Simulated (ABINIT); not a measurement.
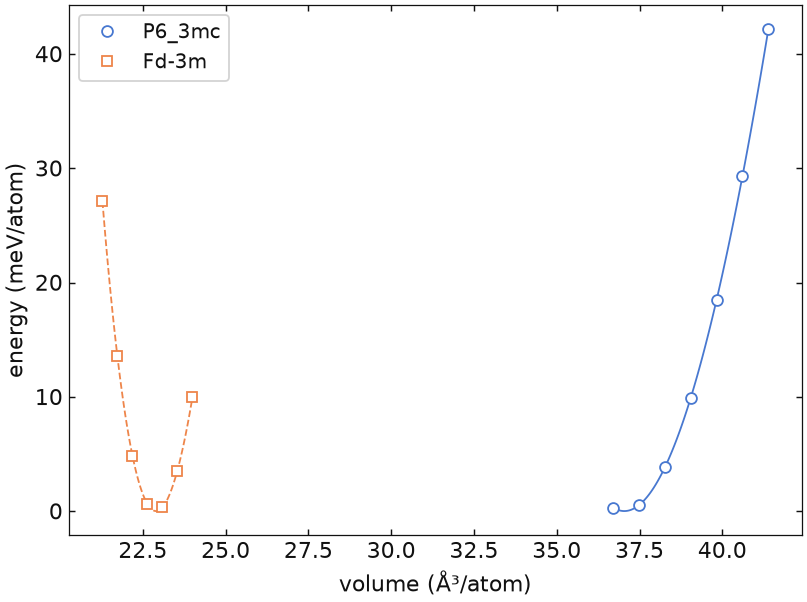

The picture above shows the energy against volume, with one curve for each structure, for Ge. Each energy curve has its own zero, so the curves don't rank the structures.

Method: plane-wave DFT, no spin polarisation; energies at scaled volumes of the given cell, shape and fractions fixed, counted from the fit's minimum, third-order Birch-Murnaghan fit (ABINIT 10.8.3). Level: PBEsol.

occupations Fermi–Dirac; smearing width 0.05 eV; potentials JTH PAW PBE v2.0; wave cutoff 598.7 eV.

Settings that differ: P6_3mc: k mesh 8×8×3; Fd-3m: k mesh 8×8×8.

Tabulate the plotted points.

P6_3mc:
```json
{"volume (Å³/atom)": "36.70", "energy (meV/atom)": "0.31"}
{"volume (Å³/atom)": "37.49", "energy (meV/atom)": "0.52"}
{"volume (Å³/atom)": "38.27", "energy (meV/atom)": "3.84"}
{"volume (Å³/atom)": "39.05", "energy (meV/atom)": "9.91"}
{"volume (Å³/atom)": "39.83", "energy (meV/atom)": "18.51"}
{"volume (Å³/atom)": "40.61", "energy (meV/atom)": "29.31"}
{"volume (Å³/atom)": "41.39", "energy (meV/atom)": "42.15"}
```

Fd-3m:
```json
{"volume (Å³/atom)": "21.28", "energy (meV/atom)": "27.11"}
{"volume (Å³/atom)": "21.73", "energy (meV/atom)": "13.54"}
{"volume (Å³/atom)": "22.19", "energy (meV/atom)": "4.82"}
{"volume (Å³/atom)": "22.64", "energy (meV/atom)": "0.64"}
{"volume (Å³/atom)": "23.09", "energy (meV/atom)": "0.34"}
{"volume (Å³/atom)": "23.54", "energy (meV/atom)": "3.54"}
{"volume (Å³/atom)": "24.00", "energy (meV/atom)": "9.95"}
```

Note: pressures at fixed basis lie under the slope of the energies; the atomic fractions, and in a volume scan the shape, are frozen while scaling, which makes layered, chain and framework solids too stiff.

Of two timed runs behind this (PBEsol equation of state; inputs of 2 to 4 atoms), the shorter took 3.4 min of wall time and the longer 28 min, on one thread of Arm Neoverse V2 or Intel Xeon Platinum 8488C (Sapphire Rapids). Launch command: `abinit run.abi > log 2>&1`. The hosts were shared with other jobs.
